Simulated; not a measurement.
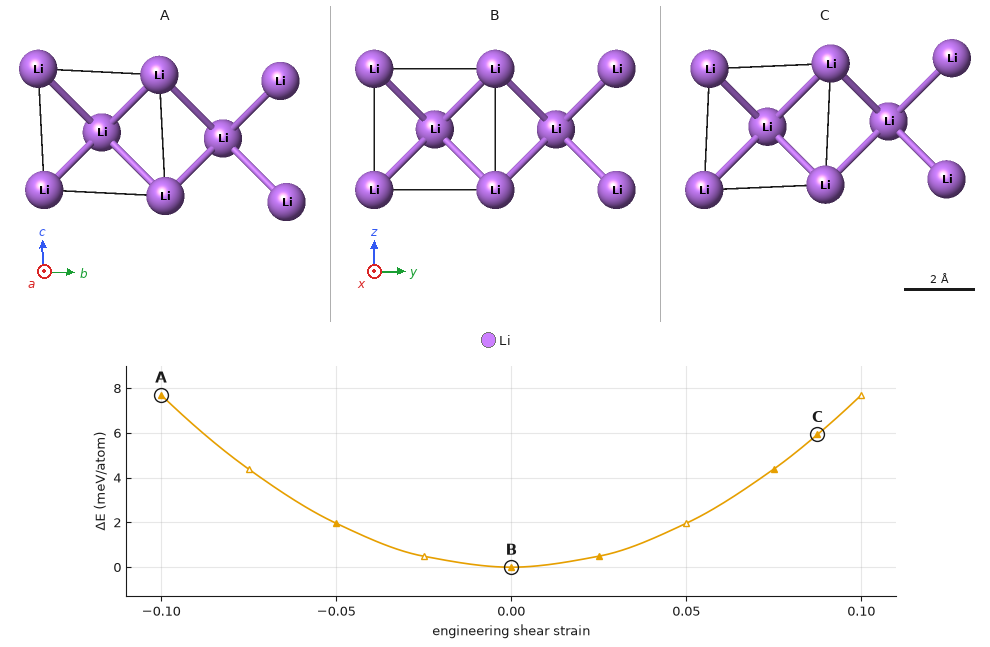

Energy scan for solid Li (Im-3m), in which the cell is strained in shear in the yz plane, with the atoms kept at their fractional coordinates. x, y and z are the Cartesian axes of the input. The lettered frames are marked on the plot. Hollow markers are points alike by symmetry, not computed again. A ball-and-stick model of the conventional cell (2 times the calculation's cell), repeated 3 × 2 × 1 with one cell outlined, seen along the a axis. Lengths and directions refer to the drawn axes.

The calculation used DFT r2SCAN, scalar-relativistic, plane waves, PAW. (plane-wave cutoff 500 eV; k-point mesh 20 × 20 × 20; occupations gaussian; smearing width 0.15 eV; no spin polarisation). Energies (free energies at the smearing named) are counted from the cell as listed in its source, which wasn't relaxed.

Q: Describe the profile.

A: The lowest computed point lies at the strain 0.00 (0.00 meV/atom). The distortion takes the space group from Im-3m to Fmmm. At the strain −0.10 the cell of the drawing goes b 3.500 → 3.504 Å, c 3.500 → 3.504 Å, α 90.0° → 95.7°.

The computed points:

```tsv
engineering shear strain	ΔE (meV/atom)
−0.1000	7.70
−0.0750	4.38
−0.0500	1.96
−0.0250	0.49
0.0000	0.00
0.0250	0.49
0.0500	1.96
0.0750	4.38
0.0875	5.93
0.1000	7.70
```

Points that are alike by symmetry were computed once.

Timing: 6 of the runs behind this (r2SCAN single point) took 3.5 to 16 s of wall time each (median 15 s), on one thread (processor not recorded). The program was a development build.
